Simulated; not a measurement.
Here is a crystal structure:

```yaml
crystal:
  lattice:
    - [3.28251, 0.00000, 0.00000]
    - [-1.64126, 2.84274, 0.00000]
    - [0.00000, 0.00000, 18.99226]
  atoms:
    - { symbol: Mo, position: [0.66667, 0.33333, 0.00018] }
    - { symbol: Se, position: [0.00000, 0.00000, 0.24548] }
    - { symbol: Se, position: [0.33333, 0.66667, 0.08810] }
    - { symbol: Mo, position: [0.33333, 0.66667, 0.33352] }
    - { symbol: Se, position: [0.66667, 0.33333, 0.57881] }
    - { symbol: Se, position: [0.00000, 0.00000, 0.42143] }
    - { symbol: Mo, position: [0.00000, 0.00000, 0.66685] }
    - { symbol: Se, position: [0.33333, 0.66667, 0.91215] }
    - { symbol: Se, position: [0.66667, 0.33333, 0.75477] }
```

**What crystal do these data define?**

It has the composition MoSe₂. Symmetry: R3m (No. 160), rhombohedral (trigonal R) lattice. Atoms per cell: 9 (3 Mo, 6 Se). The polyhedra are MoSe6 trigonal prisms; they share edges. Each Mo has six Se in a trigonal prismatic arrangement at 2.53 Å. Se is linked to three Mo in a trigonal pyramidal arrangement at 2.53 Å. Some metal-metal contacts may not be counted. The contacts within bonding distance build MoSe2 layers parallel to (001).

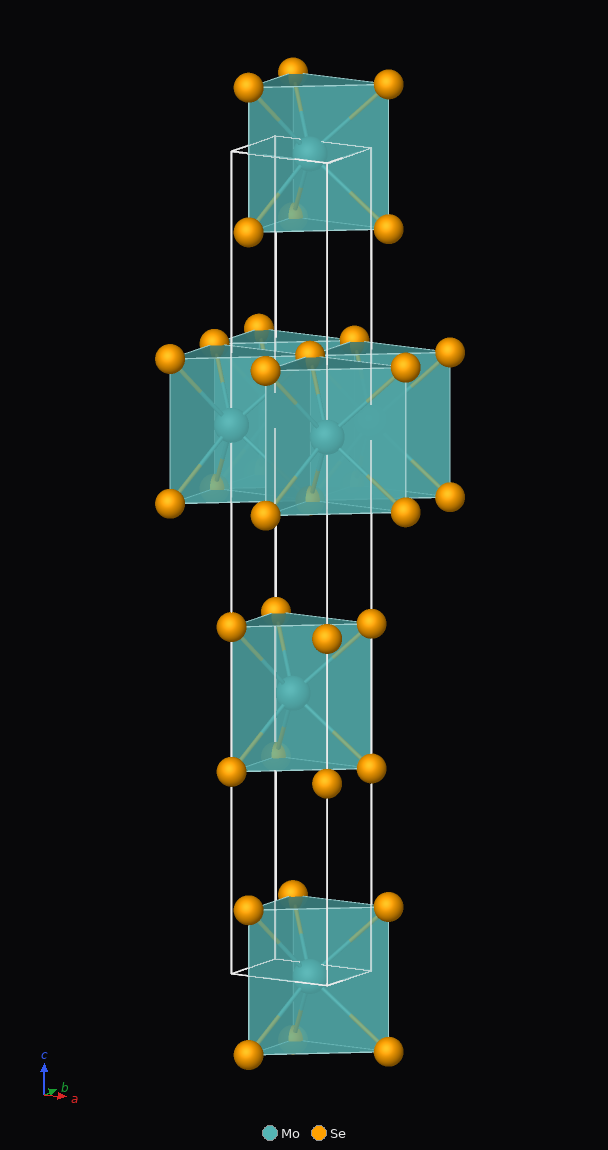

The figure gives a polyhedral picture of the atoms, viewed slightly off an axis. Lines trace the edges of the conventional unit cell. Some atoms of the next cells are drawn as well. Colours: molybdenum teal, selenium orange.

Origin of the cell: a structure as deposited in the Crystallography Open Database. Earlier steps of the study may have refined or changed the cell and positions. The program was used for an electronic-structure calculation on it.

A run of the PBE+D3(BJ) single point behind this (3 atoms in its input) took 70 s (wall time) on one thread of Arm Neoverse V2. The command was `dft run input.yaml --threads 1 --pin off --max-ram 2560MiB --backend cpu --events-out ev --progress --plain --runs-dir out`. The host was shared, so the time is rough. The program was a development build.
